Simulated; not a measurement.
# SnO2 (Pnnm): reference runs

Reference runs on SnO2: the cell as given and a disturbed copy.

All numbers are computed with an electronic-structure code; they aren't measurements. Logs are shortened: lines on timing, memory, paths and dates and some standing lists are left out, and cuts for length are marked.

## Step 1: Starting point

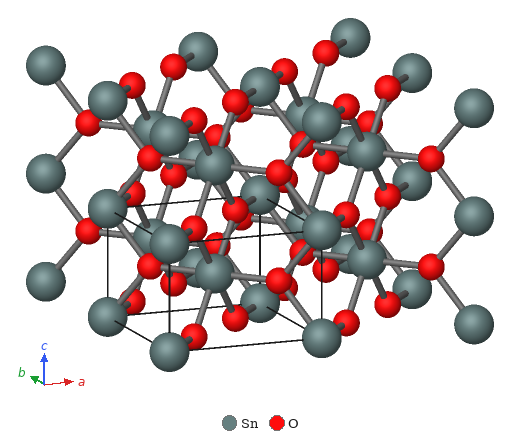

The structure, seen slightly off an axis (tin teal, oxygen red).

The cell is a database's computed one.

## Step 2: Single point, PBE

The input, input.yaml:

```yaml
crystal:
  lattice:
    - [4.788004, 0.0, 0.0]
    - [0.0, 4.866582, 0.0]
    - [0.0, 0.0, 3.240898]
  atoms:
    - { symbol: Sn, position: [0.0, 0.0, 0.0] }
    - { symbol: Sn, position: [0.5, 0.5, 0.5] }
    - { symbol: O, position: [0.708145, 0.678958, 0.0] }
    - { symbol: O, position: [0.208145, 0.821042, 0.5] }
    - { symbol: O, position: [0.791855, 0.178958, 0.5] }
    - { symbol: O, position: [0.291855, 0.321042, 0.0] }
hamiltonian:
  xc: pbe
  pseudopotentials: { kind: paw }
kpoints:
  mp_grid: { grid: [6, 6, 8] }
scf:
  occupations: { method: fermi_dirac, width: 0.05 }
output:
  forces: true
  stress: true
  eigenvalues: true
```

Potentials or basis: built-in PAW.

Run with:

```bash
> dft run input.yaml --threads 2 --pin off --max-ram 5120MiB --backend cpu --events-out ev --progress --plain --runs-dir out
```

Output:

```text
Warning: RAYON_NUM_THREADS=2 ignored (pool sized by the plan → 2); use --threads N
Engine: dft, aarch64-unknown-linux-gnu
Pseudopotentials: kind: paw
Pseudopotential: Sn, paw, valence charge 14, recommended cutoff 420 eV (normal), Sn.paw
Pseudopotential: O, paw, valence charge 6, recommended cutoff 420 eV (normal), O.paw
Functional definition: PBE
  parameter kappa = 0.804
  parameter beta = 0.06672455060314922
  exchange = pbe_x(kappa = kappa, mu = beta*pi^2/3)
  correlation = pbe_c(beta = beta)
Crystal: 6 atoms, lattice volume = 75.517 Å³
Basis set: ecut = 420 eV, 1479 PW (Γ), exchange–correlation on 72×72×48 points (8 copies of the dense FFT grid, shifted against one another)
Bands: 32, of which v1, the nominal top of the filled ones, is band 26 counted from 1 (25 counted from 0)
Symmetry: 8 space group operations
Space group: Pnnm (ITA 58), of the structure as read, at distance tolerance 4.2e-5 Å
k-points: 80 of 288
Non-local potential: Sn, projectors of the file, l = 0: 2, l = 1: 2, l = 2: 2, l = 3: 2
Non-local potential: O, projectors of the file, l = 0: 2, l = 1: 2, l = 2: 1
PAW form: soft (Blöchl's): semilocal exchange-correlation on the pseudo side does not see the compensation charge
PAW one-centre angular grid: Sn, 590 points (default); XC on 64 Gauss nodes
PAW one-centre angular grid: O, 110 points (default); XC on 64 Gauss nodes
Initial density: superposition of atomic densities (neutral atoms: chi_scale 0, normalization atom), corrected by the library's trained network
Initial wavefunctions: pseudopotential atomic-orbital guess
Functional: x = pbe(κ = 0.804, μ = 0.2195149727645171), c = pbe(β = 0.06672455060314922)
SCF iter   1: F=—  HF=-14317.953604 eV  |F-HF|=—  |Δ(HF+E_count)|=         —  Δρ=1.35e-3  dr2=6.29e-4  ethr=1.77e-3  ⟨swp⟩=6.0  Hψ=11264  notcnv=0  defer=10
preconditioner: auto → Resta (q_TF=auto, 2.564 Å⁻¹)  ε∞=3.6  [insulator: Δε(μ)=0.810 eV  Ē_g=19.221 eV  σ=0.050 eV  W_gap=1.00  n_scr=18 (ndim 8)  ℏωp=30.8 eV  f_vac=0.031  D(μ)=0.00/eV (n_scr^D=0)  ε∞_Penn≈3.6]
SCF iter   2: F=—  HF=-14317.955484 eV  |F-HF|=—  |Δ(HF+E_count)|=   1.88e-3  Δρ=6.42e-4  dr2=1.23e-4  ethr=1.21e-6  ⟨swp⟩=2.2  Hψ=5325  notcnv=0  defer=17
SCF iter   3: F=—  HF=-14317.955744 eV  |F-HF|=—  |Δ(HF+E_count)|=   2.60e-4  Δρ=2.67e-4  dr2=3.38e-5  ethr=2.37e-7  ⟨swp⟩=3.0  Hψ=4700  notcnv=0
automatic band count: iteration 3 solves 31 bands in place of 32: the levels show a gap, and the empty bands left out lie too high to hold charge; the band table lists the bands solved (type scf.n_extra_bands for more)
SCF iter   4: F=—  HF=-14317.955799 eV  |F-HF|=—  |Δ(HF+E_count)|=   5.54e-5  Δρ=4.43e-5  dr2=1.32e-6  ethr=6.50e-8  ⟨swp⟩=2.0  Hψ=3442  notcnv=0
iter 5 did not close the SCF: its close was put off for the readings that it lacked (scf_convergence_deferred on its scf_iter line)
SCF iter   5: F=-14317.955801 eV  HF=-14317.955801 eV  |F-HF|=1.03e-7  |Δ(HF+E_count)|=   1.82e-6  Δρ=1.36e-5  dr2=8.88e-8  ethr=2.54e-9  ⟨swp⟩=2.1  Hψ=3837  notcnv=0
SCF iter   6: F=-14317.955801 eV  HF=-14317.955801 eV  |F-HF|=5.47e-9  |Δ(HF+E_count)|=   1.25e-7  Δρ=4.08e-6  dr2=8.03e-9  ethr=1.71e-10  ⟨swp⟩=5.5  Hψ=9829  notcnv=0
SCF 1 converged in 6 iterations: F = -14317.955801 eV  dr2 = 8.03e-9
SCF converged after 6 iterations
Free energy (F): -14317.955801 eV
Harris-Foulkes:  -14317.955801 eV  (|F-HF|=5.47e-9)
Internal energy: -14317.955797 eV  (E = F + TS)
E sigma→0 (E₀):  -14317.955799 eV
Entropy (-TS):   -0.000004 eV (-0.001 meV/atom)
Fermi energy:    9.070109 eV
--- Per-component energies (eV) ---
  E_band       = -154.921879
  E_kinetic    = 1077.547081
  E_local      = -2955.257520  (includes V_loc(G=0)·N_el)
  E_nonlocal   = 133.751496
  E_hartree    = 1519.776144
  E_xc         = -1053.178044
  E_vxc        = -561.558820  (∫ρ·V_xc dr)
  E_paw        = -8928.141779  (= ΣΔE_a)
  E_vpaw       = -888.966401  (= ΣTr[D̂ρ^β])
  E_aug_tail   = 0.009899  (compensation charges beyond the density's cutoff)
  E_ewald      = -4112.463075
  E_smearing   = -0.000004  (= −TS)
  E_closure    = -0.000000  (closes the sum)
  Σ components = -14317.955801   (vs F -14317.955801, Δ=0.00e0)
--- Forces (eV/Å), atoms counted from 1 ---
  atom   1  Sn     0.00000000    -0.00000000     0.00000000
  atom   2  Sn     0.00000000     0.00000000     0.00000000
  atom   3  O     -0.06022427     0.03873917     0.00000000
  atom   4  O     -0.06022427    -0.03873917     0.00000000
  atom   5  O      0.06022427     0.03873917     0.00000000
  atom   6  O      0.06022427    -0.03873917     0.00000000
  max |Σ_I F_I| component: 2.78e-17 eV/Å
--- Stress (GPa, compression-positive) ---
       -0.341114       0.000000       0.000000
        0.000000      -0.534778       0.000000
        0.000000       0.000000      -0.766069
  P = ⅓ Tr σ = -0.5473 GPa (-5.473 kbar)
--- Band table (eV; the first three rows and the last of 80) ---
  k-point 0: bands = ["-12.2972", "-11.6466", "-11.4527", "-11.4274", "-11.4241", "-11.3542", "-11.3298", "-11.2609", "-11.2310", "-11.2276", "-9.8997", "-8.2073", "-8.1709", "-6.6991", "0.8017", "4.6456", "4.9806", "5.0678", "5.8367", "6.7454", "6.7759", "7.4726", "7.5086", "8.0185", "8.0250", "8.6333", "9.4400", "14.3870", "14.7330", "14.8896", "18.8565"]
  k-point 1: bands = ["-12.2327", "-11.5795", "-11.5441", "-11.5419", "-11.4292", "-11.3634", "-11.3248", "-11.2613", "-11.2475", "-11.2439", "-9.8145", "-8.0038", "-7.9713", "-6.8004", "0.8030", "4.7910", "4.8393", "5.1839", "5.7525", "5.9378", "6.6081", "6.9372", "6.9894", "8.0312", "8.0558", "8.5690", "10.4097", "14.6642", "15.3536", "15.5054", "17.9239"]
  k-point 2: bands = ["-12.0643", "-11.7921", "-11.7918", "-11.4712", "-11.3664", "-11.3583", "-11.3118", "-11.2794", "-11.2766", "-11.2633", "-9.5331", "-7.5439", "-7.5202", "-7.1182", "0.8541", "4.1799", "4.6383", "5.1749", "5.3914", "5.9377", "6.1220", "6.1798", "6.2253", "7.9135", "7.9852", "8.2537", "11.9766", "15.0504", "16.7383", "16.8515", "17.2836"]
  k-point 79: bands = ["-12.0940", "-12.0940", "-11.6752", "-11.6752", "-11.3219", "-11.3219", "-11.2755", "-11.2755", "-11.2320", "-11.2320", "-8.1895", "-8.1895", "-6.9995", "-6.9995", "1.0259", "1.0259", "3.9749", "3.9749", "6.2400", "6.2400", "6.3098", "6.3098", "7.8079", "7.8079", "7.9776", "7.9776", "13.0738", "13.0738", "17.3416", "17.3416", "19.2986"]
```

It took 6 s on 2 threads of Arm Neoverse V1, shared host; peak memory 0.42 GiB.

Results:

| Quantity | Value |
| --- | --- |
| Free energy | -14317.9558 eV |
| Pressure | -0.5 GPa |
| Largest force | 0.072 eV/Å |
| Band gap on the k mesh | 0.81 eV, direct |

Forces on the atoms (eV/Å):
```
Sn   0.000  0.000  0.000
Sn   0.000  0.000  0.000
O   -0.060  0.039  0.000
O   -0.060 -0.039  0.000
O    0.060  0.039  0.000
O    0.060 -0.039  0.000
```

Caveat: the pressure holds a Pulay correction of +0.8 GPa for the finite cutoff; spin-orbit coupling is left out, which moves the levels of the heavy elements. PBE gaps usually lie below the measured ones, often by a third to a half.

## Step 3: Single point, PBE (atoms moved at random, drawn with an rms of 0.05 Å)

The input, input.yaml:

```yaml
crystal:
  lattice:
    - [4.788004, 0.0, 0.0]
    - [0.0, 4.866582, 0.0]
    - [0.0, 0.0, 3.240898]
  atoms:
    - { symbol: Sn, position: [-0.001578, -0.000353, -0.008958] }
    - { symbol: Sn, position: [0.50464, 0.507466, 0.495593] }
    - { symbol: O, position: [0.70051, 0.673855, -0.007549] }
    - { symbol: O, position: [0.203096, 0.818626, 0.491944] }
    - { symbol: O, position: [0.790131, 0.178109, 0.489411] }
    - { symbol: O, position: [0.290653, 0.319715, -0.007627] }
hamiltonian:
  xc: pbe
  pseudopotentials: { kind: paw }
kpoints:
  mp_grid: { grid: [6, 6, 8] }
scf:
  occupations: { method: fermi_dirac, width: 0.05 }
output:
  forces: true
  stress: true
  eigenvalues: true
```

Potentials or basis: built-in PAW.

Run with:

```bash
> dft run input.yaml --threads 2 --pin off --max-ram 5120MiB --backend cpu --events-out ev --progress --plain --runs-dir out
```

Wall time 18 s (2 threads of Arm Neoverse V1, shared host); peak memory 0.5 GiB.

It converged, with:

```
Free energy            : -14317.9042 eV
Pressure               : 0.1 GPa
Largest force          : 1.411 eV/Å
Band gap on the k mesh : 0.77 eV, direct
```

Forces in eV/Å, atoms in the order of the input:
```
Sn   0.115  0.245 -0.013
Sn  -0.939 -1.034 -0.200
O    0.708  0.796  0.101
O   -0.080 -0.072 -0.011
O    0.005 -0.024  0.080
O    0.190  0.089  0.043
```

Stress tensor (GPa, compression positive):
```
 0.23  0.00  0.03
 0.00 -0.42  0.15
 0.03  0.15  0.37
```

Levels at points of the mesh, in eV from the valence-band top:
```
              k point  band 22  band 23  band 24  band 25  band 26  band 27  band 28  band 29  band 30  band 31
   (0.00, 0.00, 0.00)    -1.20    -1.08    -0.71    -0.65     0.00     0.77     5.60     6.09     6.24    10.27
  (0.00, 0.00, -0.50)    -2.42    -1.58    -1.48    -1.10    -0.98     5.54     5.73     9.28     9.50    10.23
  (0.00, -0.50, 0.00)    -1.85    -1.21    -1.01    -0.75    -0.45     3.93     4.01     6.99     7.10    10.19
 (0.00, -0.50, -0.50)    -1.45    -1.07    -1.03    -0.65    -0.60     5.74     5.94     7.49     7.59    10.79
  (-0.50, 0.00, 0.00)    -1.71    -1.22    -1.03    -0.61    -0.37     3.78     3.87     6.60     6.65    10.35
 (-0.50, 0.00, -0.50)    -1.72    -0.92    -0.90    -0.71    -0.63     5.83     6.03     7.73     7.79    10.38
 (-0.50, -0.50, 0.00)    -1.77    -1.28    -1.18    -0.79    -0.73     4.20     4.34     7.14     7.17    10.37
(-0.50, -0.50, -0.50)    -2.21    -1.04    -0.89    -0.72    -0.56     4.41     4.54     8.56     8.63    10.43
```

Caveat: the pressure holds a Pulay correction of +0.8 GPa for the finite cutoff; spin-orbit coupling is left out, which moves the levels of the heavy elements.
